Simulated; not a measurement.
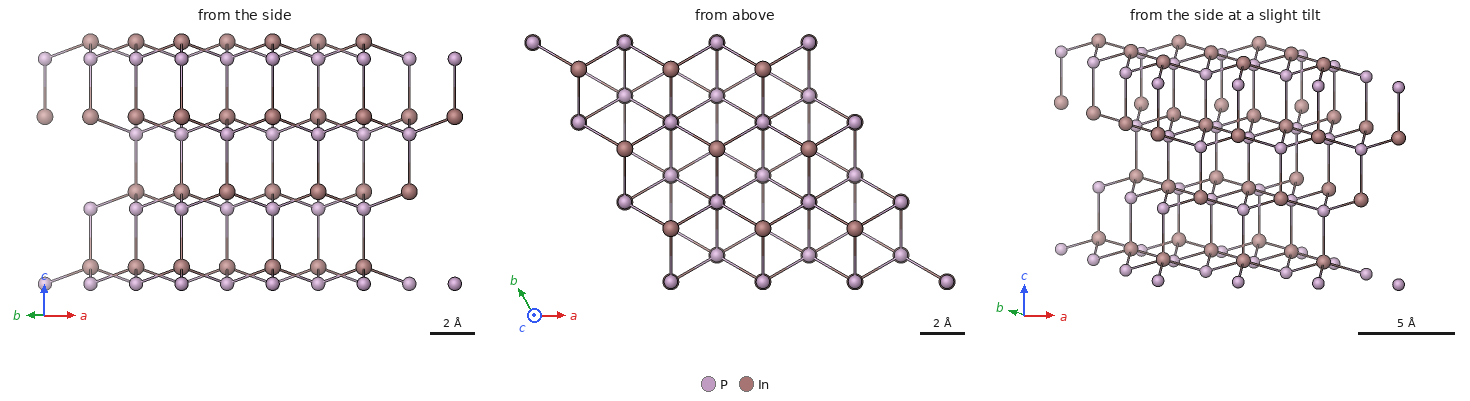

A ball-and-stick picture of a periodic slab, seen from the side, from above and from the side at a slight tilt. The surface normal points up in side views; the vacuum is left out. 3×3 cells are drawn in the plane, with atoms at the edges repeated.

The cell holds 4 In, 4 P. The slab was cut from bulk InP (F-43m).

Question: Are the two faces alike, and what ends them?

Answer: The top face ends in In, the bottom face in P. The faces differ, so the slab can carry a dipole.

Question: How thick is it?

Answer: About 11 Å from the lowest to the highest atom.

Question: How many atomic planes are there, and what do they hold from the top down?

Answer: Eight planes: In / P / In / P / In / P / In / P.

Question: What facet is shown?

Answer: (1 1 1).

All computed values are from DFT PBE, scalar-relativistic, plane waves, PAW. Settings: a 420 eV plane-wave basis, a 9×9×1 grid in reciprocal space, Gaussian smearing of 0.05 eV, no spin polarisation.

Question: How large is the work function at the top and at the bottom?

Answer: 3.35 eV at the top and 5.96 eV at the bottom.

Provenance: a structure based on an entry of the Crystallography Open Database, from which, or from its relaxed cell, a slab was cut. The atoms were relaxed in a fixed cell with DFT PBE, scalar-relativistic, plane waves, PAW.

Timing: the PBE relaxation behind this (8 atoms in its input) took 89 s of wall time on one thread of Intel Xeon Platinum 8375C (Ice Lake), with a peak memory of 0.72 GiB. Command: `dft run input.yaml --threads 1 --pin off --max-ram 2560MiB --backend cpu --events-out ev --progress --plain --runs-dir out`. The host was shared, and the program was a development build.
